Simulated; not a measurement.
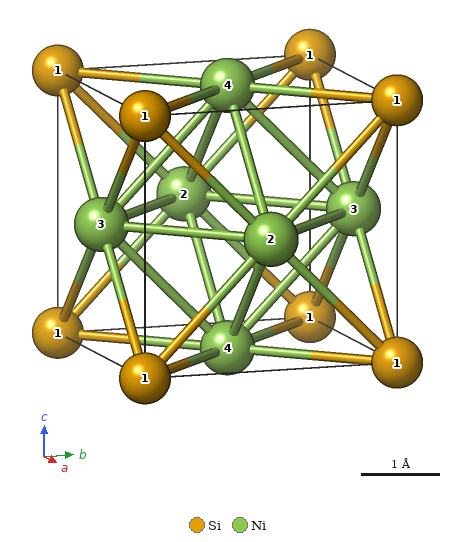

Fig. 1: The structure as given in the input (ball-and-stick view of the cell of the calculation, seen slightly off an axis; atoms are numbered from 1 in the order of the input). An atom can appear more than once, as a periodic image.

Run report: Ni$_{3}$Si, single-point calculation

System: Ni$_{3}$Si (4 atoms in the cell).
Method: DFT PBEsol, scalar-relativistic, plane waves, PAW, no spin polarisation.

The structure derives from an entry of the Crystallography Open Database. Figures and captions count atoms from 1; the log counts them from 0 in places.

## Input
```yaml
crystal:
  lattice:
    - [3.4612457436, 0.0, 0.0]
    - [0.0, 3.4612457436, 0.0]
    - [0.0, 0.0, 3.4612457436]
  atoms:
    - { symbol: Si, position: [0.0, 0.0, 0.0] }
    - { symbol: Ni, position: [0.0, 0.5, 0.5] }
    - { symbol: Ni, position: [0.5, 0.0, 0.5] }
    - { symbol: Ni, position: [0.5, 0.5, 0.0] }
basis:
  ecutwfc: 420
kpoints:
  mp_grid: { grid: [16, 16, 16] }
hamiltonian:
  xc: pbesol
scf:
  occupations: { method: gaussian, width: 0.15 }
output:
  forces: true
  stress: true
  eigenvalues: true
  write_density: true
  write_potential: true
  elf: true
  volumetric_format: npy
```

Run on 1 thread of Intel Xeon @ 2.50GHz (Skylake/Cascade Lake), 32 GiB of memory available, shared host.

Launch command:
```bash
dft run input.yaml --threads 1 --pin off --max-ram 2560MiB --backend cpu --events-out ev --progress --plain --runs-dir out
```

## What the program printed
```
Engine: dft, x86_64-unknown-linux-gnu
Pseudopotentials: kind: paw
Pseudopotential: Si, paw, valence charge 4, recommended cutoff 420 eV (normal), Si.paw
Pseudopotential: Ni, paw, valence charge 18, recommended cutoff 420 eV (normal), Ni.paw
Functional definition: PBEsol
  exchange = pbesol_x
  correlation = pbesol_c
Crystal: 4 atoms, lattice volume = 41.466 Å³
Basis set: ecut = 420 eV, 799 PW (Γ), exchange–correlation on 48×48×48 points (8 copies of the dense FFT grid, shifted against one another)
Bands: 35, of which v1, the nominal top of the filled ones, is band 29 counted from 1 (28 counted from 0)
Symmetry: 48 space group operations
Space group: Pm-3m (ITA 221), of the structure as read, at distance tolerance 3.5e-5 Å
k-points: 165 of 4096
Non-local potential: Si, projectors of the file, l = 0: 2, l = 1: 2, l = 2: 2
Non-local potential: Ni, projectors of the file, l = 0: 3, l = 1: 2, l = 2: 3, l = 3: 1
PAW form: soft (Blöchl's): semilocal exchange-correlation on the pseudo side does not see the compensation charge
PAW frozen core: Si, regenerated for the run's functional, and the local potential with it (the file was generated under x = pbe(κ = 0.804, μ = 0.2195149727645171), c = pbe(β = 0.06672455060314922))
PAW frozen core: Ni, regenerated for the run's functional, and the local potential with it (the file was generated under x = pbe(κ = 0.804, μ = 0.2195149727645171), c = pbe(β = 0.06672455060314922))
PAW one-centre angular grid: Si, 110 points (default); XC on 64 Gauss nodes
PAW one-centre angular grid: Ni, 590 points (default); XC on 64 Gauss nodes
Initial density: superposition of atomic densities (neutral atoms: chi_scale 0, normalization atom), corrected by the library's trained network
Initial wavefunctions: pseudopotential atomic-orbital guess
Functional: x = pbesol(κ = 0.804, μ = 0.12345679012345678), c = pbesol(β = 0.046)
SCF iter   1: F=—  HF=-18038.562441 eV  |F-HF|=—  |Δ(HF+E_count)|=         —  Δρ=2.15e-2  dr2=9.72e-2  ethr=1.77e-3  ⟨swp⟩=5.2  Hψ=20559  notcnv=0
preconditioner: auto → Kerker (q_TF=auto, 2.885 Å⁻¹)  [metal: Δε(μ)=0.001 eV  Ē_g=7.616 eV  σ=0.150 eV  W_gap=0.00  n_scr=18 (ndim 8)  ℏωp=33.6 eV  f_vac=0.001  D(μ)=1.91/eV (n_scr^D=18)]
SCF iter   2: F=—  HF=-18038.544201 eV  |F-HF|=—  |Δ(HF+E_count)|=   1.82e-2  Δρ=4.96e-3  dr2=6.08e-3  ethr=1.68e-4  ⟨swp⟩=2.2  Hψ=11053  notcnv=0  defer=107
SCF iter   3: F=—  HF=-18038.542787 eV  |F-HF|=—  |Δ(HF+E_count)|=   1.41e-3  Δρ=1.69e-3  dr2=1.09e-3  ethr=1.05e-5  ⟨swp⟩=1.8  Hψ=6531  notcnv=0  defer=107
SCF iter   4: F=—  HF=-18038.542370 eV  |F-HF|=—  |Δ(HF+E_count)|=   4.18e-4  Δρ=5.27e-4  dr2=1.52e-4  ethr=1.88e-6  ⟨swp⟩=2.0  Hψ=7760  notcnv=0  defer=107
SCF iter   5: F=—  HF=-18038.542336 eV  |F-HF|=—  |Δ(HF+E_count)|=   3.34e-5  Δρ=8.46e-5  dr2=6.73e-6  ethr=2.62e-7  ⟨swp⟩=2.0  Hψ=7015  notcnv=0  defer=107
SCF iter   6: F=—  HF=-18038.542335 eV  |F-HF|=—  |Δ(HF+E_count)|=   1.59e-6  Δρ=2.61e-5  dr2=1.51e-7  ethr=1.16e-8  ⟨swp⟩=2.0  Hψ=8618  notcnv=0  defer=107
SCF iter   7: F=-18038.542335 eV  HF=-18038.542335 eV  |F-HF|=5.21e-9  |Δ(HF+E_count)|=   2.65e-8  Δρ=5.88e-6  dr2=1.15e-8  ethr=1.72e-10  ⟨swp⟩=10.8  Hψ=39702  notcnv=0
SCF 1 converged in 7 iterations: F = -18038.542335 eV  dr2 = 1.15e-8
  greatest PAW one-centre occupation: 1.001 electrons in one spin orbital (limit 2), on the Ni atom at site 3 (counted from 0), in its partial waves of l = 1
SCF converged after 7 iterations
Free energy (F): -18038.542335 eV
Harris-Foulkes:  -18038.542335 eV  (|F-HF|=5.21e-9)
Internal energy: -18038.521378 eV  (E = F + TS)
E sigma→0 (E₀):  -18038.531856 eV
Entropy (-TS):   -0.020956 eV (-5.239 meV/atom)
Fermi energy:    18.227376 eV
--- Per-component energies (eV) ---
  E_band       = -805.976855
  E_kinetic    = 900.155657
  E_local      = -11446.338696  (includes V_loc(G=0)·N_el)
  E_nonlocal   = 1933.474551
  E_hartree    = 4881.342727
  E_xc         = -313.446459
  E_vxc        = -381.931475  (∫ρ·V_xc dr)
  E_paw        = -5284.184097  (= ΣΔE_a)
  E_vpaw       = -1574.023601  (= ΣTr[D̂ρ^β])
  E_aug_tail   = 0.001464  (compensation charges beyond the density's cutoff)
  E_ewald      = -8710.149952
  E_core_change = 0.623427  (= ΣΔE_core)
  E_smearing   = -0.020956  (= −TS)
  E_closure    = 0.000000  (closes the sum)
  Σ components = -18038.542335   (vs F -18038.542335, Δ=0.00e0)
--- Forces (eV/Å), atoms counted from 1 ---
  atom   1  Si    -0.00000000     0.00000000     0.00000000
  atom   2  Ni     0.00000000    -0.00000000     0.00000000
  atom   3  Ni     0.00000000    -0.00000000     0.00000000
  atom   4  Ni     0.00000000     0.00000000     0.00000000
  max |Σ_I F_I| component: 1.27e-28 eV/Å
--- Stress (GPa, compression-positive) ---
       -0.025230       0.000000       0.000000
        0.000000      -0.025230       0.000000
        0.000000       0.000000      -0.025230
  P = ⅓ Tr σ = -0.0252 GPa (-0.252 kbar)
--- Band table (eV; the first three rows and the last of 165) ---
  k-point 0: bands = ["-84.7527", "-84.7094", "-84.7094", "-45.3808", "-45.3808", "-45.3808", "-45.3123", "-45.3123", "-45.3123", "-45.1355", "-45.1355", "-45.1355", "5.9109", "13.0155", "13.8678", "13.8678", "14.4184", "14.4184", "14.4184", "16.5611", "16.5611", "16.5611", "17.2255", "17.2255", "17.2255", "17.5662", "17.5662", "17.9153", "18.2483", "18.2483", "18.2483", "23.3789", "24.6880", "24.6880", "28.9730"]
  k-point 1: bands = ["-84.7523", "-84.7097", "-84.7094", "-45.3799", "-45.3799", "-45.3796", "-45.3126", "-45.3126", "-45.3124", "-45.1369", "-45.1361", "-45.1361", "5.9585", "13.0288", "13.8011", "13.9023", "14.4155", "14.4155", "14.4326", "16.4456", "16.4456", "16.5453", "17.0633", "17.2966", "17.2966", "17.5672", "17.5804", "17.8947", "18.2484", "18.3333", "18.3333", "23.4969", "24.6758", "24.8304", "28.8298"]
  k-point 2: bands = ["-84.7512", "-84.7108", "-84.7094", "-45.3774", "-45.3774", "-45.3761", "-45.3134", "-45.3134", "-45.3126", "-45.1410", "-45.1379", "-45.1379", "6.1003", "13.0334", "13.6208", "14.0038", "14.4053", "14.4053", "14.4743", "16.2346", "16.2346", "16.4989", "16.7415", "17.3568", "17.3568", "17.5512", "17.5690", "17.8342", "18.2485", "18.6101", "18.6101", "23.6845", "24.6396", "25.3236", "28.3328"]
  k-point 164: bands = ["-84.7236", "-84.7236", "-84.7236", "-45.4068", "-45.4068", "-45.4068", "-45.3325", "-45.2496", "-45.2496", "-45.2496", "-45.1002", "-45.1002", "9.8345", "13.6563", "13.6563", "13.6563", "14.2825", "14.2825", "14.2825", "15.8539", "15.8539", "15.8539", "16.6769", "16.6769", "16.6769", "16.8954", "16.8954", "17.5990", "17.9998", "17.9998", "17.9998", "19.6158", "22.3522", "22.3522", "22.3522"]
```

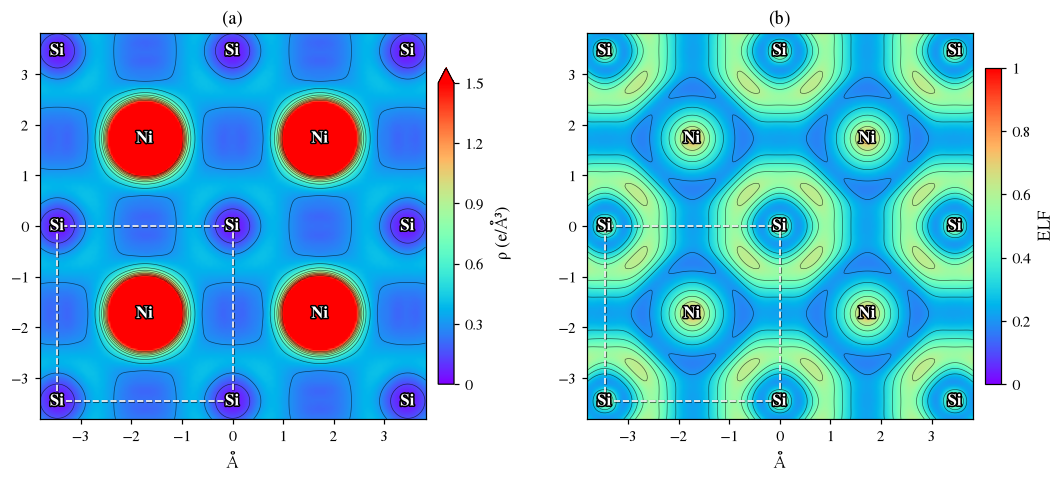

Fig. 2: (a) valence charge density (pseudo); (b) electron localisation function on the (001) plane of the conventional cell. Si–Ni (2.45 Å): ρ is about 0.38 e/Å³ halfway; the ELF is about 0.40 at the midpoint. Away from the nuclei the density in this plane falls to 0.2 e/Å³ at its lowest. The strong features right at Ni lie inside the PAW spheres (semicore, d or f shells) and say nothing about bonding. The plotted fields are those of the smooth pseudo-waves, so they aren't physical inside the PAW spheres.

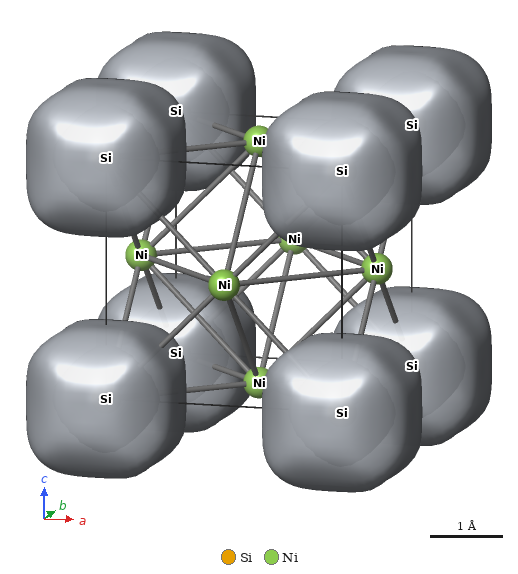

Fig. 3: Isosurface of the electron localisation function at 0.5 (grey), seen slightly off an axis. Only the valence region is drawn (cores and ρ < 0.01 e/Å³ removed). Sticks mark near contacts. The outline is the cell set on symmetry axes. Along the contacts the grid gives the following. Si–Ni (2.45 Å): the ELF is about 0.40 at the midpoint. Ni–Ni (2.45 Å): the ELF is about 0.25 at the midpoint; no localised pair between them.

## Summary

- outcome: converged
- space group (tolerance 0.01 Å): Pm-3m (221)
- electrons treated: 58
- free energy: −18038.5423 eV
- Fermi energy: 18.227 eV
- gap on the k-point mesh: none (metallic)
- pressure: −0.03 GPa
- largest force (length of the vector): under 0.001 eV/Å
- wall time: 15 s
- peak memory: 0.5 GiB

## Notes

The run has no spin polarisation, so a magnetic state may lie lower.
